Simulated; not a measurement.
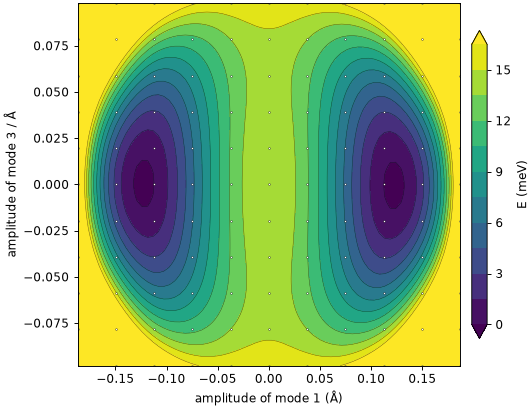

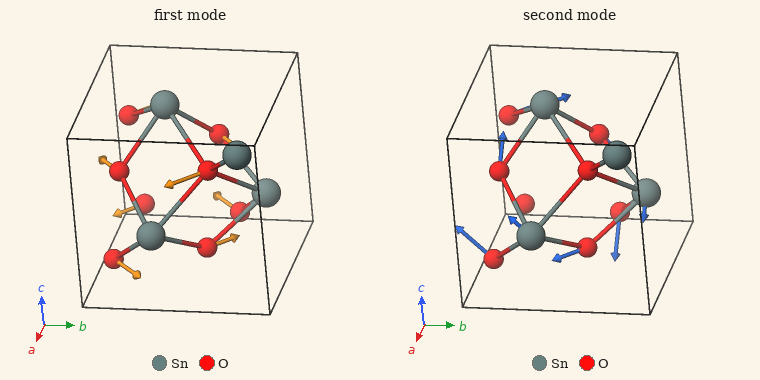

Energy landscape of SnO2 (R3m, No. 160; 12 atoms in the cell). The energy is mapped over two normal modes frozen in (zone-centre modes of the 12-atom cell of this scan). Coordinates scanned: (1) amplitude of mode 1 (109i cm⁻¹), largest displacement; (2) amplitude of mode 3 (40i cm⁻¹), largest displacement. Nothing is relaxed (the cell and all other modes fixed). Grid: 11 × 11 points; 61 points were computed and 60 follow by symmetry. Points are written as (first, second). All energies are given in meV per cell relative to the lowest grid point. Level of theory: DFT LDA+D3(BJ), scalar-relativistic, plane waves, PAW. Settings: cutoff 520 eV, k-mesh 6×6×6, gaussian smearing 0.05 eV, no spin polarisation.

Drawn: filled contours, dots at the grid points, one colour for all values above the top of the scale. Between grid points the surface is interpolated. The second picture is the reference structure; its two panels give the patterns of the first and the second mode as arrows.

Q: Describe this landscape.

A: The lowest grid point is at (−0.112 Å, 0.000 Å); the map holds 2 wells of about this depth. The reference structure, at (0.000 Å, 0.000 Å), is a maximum of this map. No other kind of well shows on this grid. Relaxing all atoms from the lowest point lowers the energy by a further 1187.3 meV. The highest grid point, (−0.187 Å, −0.098 Å), lies 80.6 meV above the lowest. On the interpolated surface the easiest way out of the lowest well to a well of about the same depth near (0.112 Å, 0.000 Å) passes a barrier of about 15 meV. The reference (R3m) is not the lowest structure on this map: a distortion lowers the energy (space group P1 at the lowest grid point). The gap on the k-mesh is 0.9 eV at the lowest point and runs from 0.9 to 1.0 eV over the map.

The values on the grid:

| second ↓, first → | −0.187 | −0.150 | −0.112 | −0.075 | −0.037 | 0.000 | 0.037 | 0.075 | 0.112 | 0.150 | 0.187 |
| --- | --- | --- | --- | --- | --- | --- | --- | --- | --- | --- | --- |
| 0.098 | 79.8 | 40.5 | 22.5 | 16.8 | 16.2 | 16.5 | 16.2 | 16.8 | 22.7 | 40.9 | 80.6 |
| 0.078 | 58.1 | 25.6 | 13.2 | 11.6 | 13.5 | 14.6 | 13.5 | 11.6 | 13.4 | 26.0 | 58.9 |
| 0.059 | 42.1 | 14.9 | 6.9 | 8.4 | 12.4 | 14.2 | 12.4 | 8.5 | 7.1 | 15.3 | 42.9 |
| 0.039 | 31.3 | 7.8 | 2.9 | 6.7 | 12.1 | 14.4 | 12.1 | 6.8 | 3.0 | 8.1 | 31.9 |
| 0.020 | 25.0 | 3.8 | 0.7 | 5.9 | 12.1 | 14.7 | 12.1 | 5.9 | 0.7 | 4.0 | 25.4 |
| 0.000 | 23.1 | 2.6 | 0.0 | 5.7 | 12.2 | 14.8 | 12.2 | 5.7 | 0.0 | 2.6 | 23.1 |
| −0.020 | 25.4 | 4.0 | 0.7 | 5.9 | 12.1 | 14.7 | 12.1 | 5.9 | 0.7 | 3.8 | 25.0 |
| −0.039 | 31.9 | 8.1 | 3.0 | 6.8 | 12.1 | 14.4 | 12.1 | 6.7 | 2.9 | 7.8 | 31.3 |
| −0.059 | 42.9 | 15.3 | 7.1 | 8.5 | 12.4 | 14.2 | 12.4 | 8.4 | 6.9 | 14.9 | 42.1 |
| −0.078 | 58.9 | 26.0 | 13.4 | 11.6 | 13.5 | 14.6 | 13.5 | 11.6 | 13.2 | 25.6 | 58.1 |
| −0.098 | 80.6 | 40.9 | 22.7 | 16.8 | 16.2 | 16.5 | 16.2 | 16.8 | 22.5 | 40.5 | 79.8 |

Each point was launched as `dft run input.yaml --threads 4 --pin off --max-ram 8192MiB --backend cpu --events-out ev --progress --plain --runs-dir out`. Time for the 61 points that were run: 15 min on 4 threads of Intel(R) Xeon(R) 6975P-C (Granite Rapids), on a shared host.

PAW datasets: the set soft_1.
